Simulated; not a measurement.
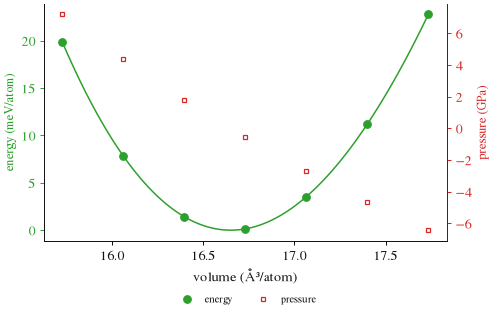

The figure shows the energy and pressure against volume for Ti, space group Fm-3m (No. 225).

Cell as given: a = 2.871 Å, b = 2.871 Å, c = 2.871 Å, α = 60.00°, β = 60.00°, γ = 60.00°; 1 atom.

Calculation: plane-wave DFT, no spin polarisation; energies at scaled volumes of the given cell, shape and fractions fixed, counted from the fit's minimum, third-order Birch-Murnaghan fit. Level: PBEsol.

k mesh 11×11×11; occupations Fermi–Dirac; smearing width 0.05 eV; potentials built-in PAW; wave cutoff 420 eV; density cutoff 1680 eV.

Question: How stiff is the solid, and where is its volume at rest?

Answer: A third-order Birch–Murnaghan fit gives V0 = 16.65 Å³/atom, B0 = 114 GPa and B′ = 3.5.

Question: What does the pressure do across the range?

Answer: It falls from 7.20 GPa at volume 15.73 Å³/atom to −6.43 GPa at 17.73 Å³/atom, and changes sign near 16.65 Å³/atom.

The computed values:

```
volume (Å³/atom)  energy (meV/atom)  pressure (GPa)
           15.73              19.86            7.20
           16.06               7.82            4.37
           16.40               1.42            1.80
           16.73               0.14           -0.54
           17.07               3.54           -2.68
           17.40              11.20           -4.64
           17.73              22.78           -6.43
```

Timing: the PBEsol equation of state behind this took 3 s on 2 threads of Arm Neoverse V2. The host was shared, and the program was a development build.
